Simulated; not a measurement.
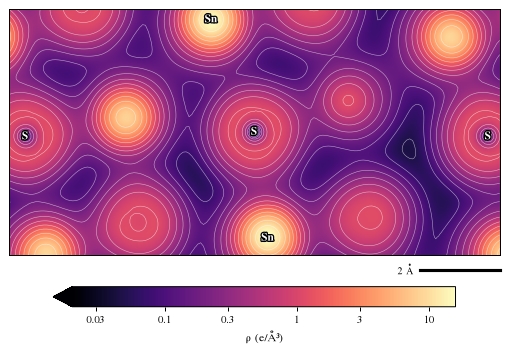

The picture shows: SnS. Valence pseudo-density on the (111) plane of the conventional cell.

Space group Pnma; computed pressure about 5 GPa in this cell.

These are results of DFT PBE, plane waves, PAW, not measurements.

In a PAW calculation such maps are meaningful between the atoms, not at the nuclei.

> Read the bonding off the picture.

The section cuts through Sn and S sites. Atoms just off the plane (Sn, 0.4 Å away and S, 0.5 Å away) can leave unmarked features too. Sn–S (2.67 Å): ρ at the midpoint is about 0.36 e/Å³. Sn–S (3.02 Å): the density is about 0.19 e/Å³ at the midpoint. Between the atoms the lowest density in this plane is 0.05 e/Å³.

Time and hardware: the run behind this (8 atoms in its input) took 49 s on one thread of Intel Xeon 6975P-C (Granite Rapids). The host was shared, and the program was a development build.
